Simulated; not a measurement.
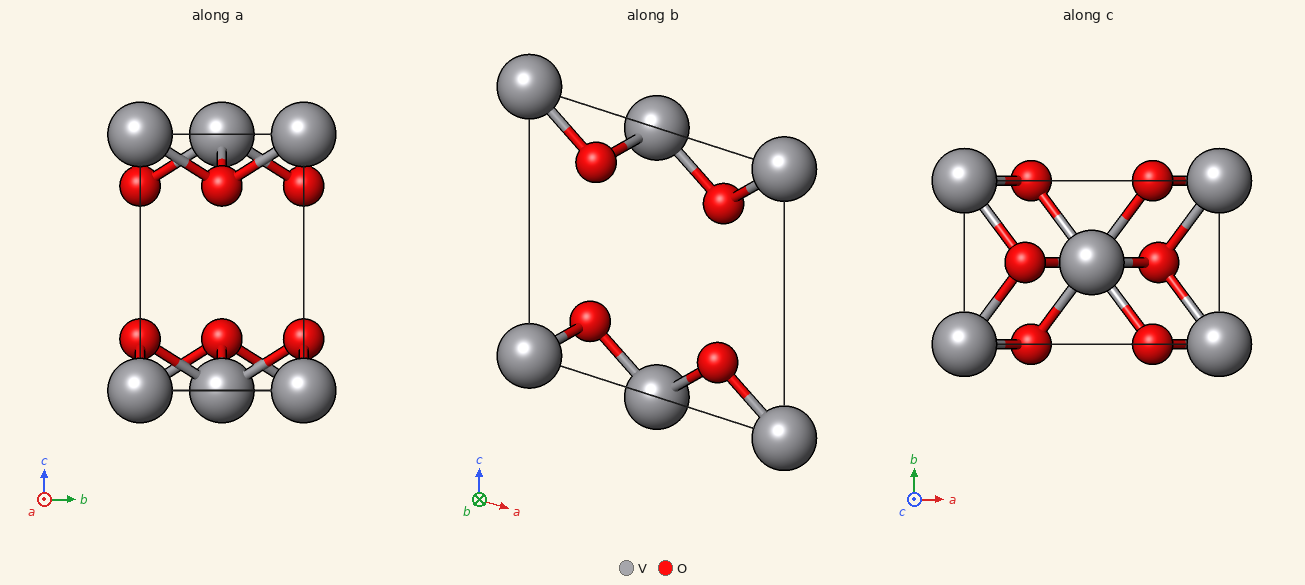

A ball-and-stick rendering, viewed along the a axis, along the b axis and along the c axis. The parallelepiped is the conventional unit cell.

Edges and angles: a = 5.02 Å, b = 3.07 Å, c = 5.05 Å, α = 90.00°, β = 107.92°, γ = 90.00°.

The composition is VO2.

> What lattice type does the structure have?

Base-centred monoclinic.

> Space group?

C2/m (No. 12), with V on 2a and O on 4i.

> What surrounds each O atom?

Each O has three V in a trigonal pyramidal arrangement at about 1.9 to 2.0 Å.

> Is the bonded network molecular, chain-like, layered or three-dimensional?

The contacts within bonding distance build VO2 layers parallel to (001).

Its origin is a structure listed in the Materials Project. Earlier steps of the study, as a rule a relaxation of our own, may have changed the cell and positions, so they can lie some per cent off the listed ones. A calculation with the program used it as input.

At this level of theory the run's own cell isn't at rest (stretched, at -5 GPa), so its distances can differ from those at equilibrium, the more so the softer the solid.

Time and hardware: the PBE+U single point behind this (3 atoms in its input) took 1.7 min (wall time) on one thread of Intel Xeon Platinum 8581C (Emerald Rapids), with a peak memory of 1.7 GiB. The host was shared, so the time is rough. The program was a development build.
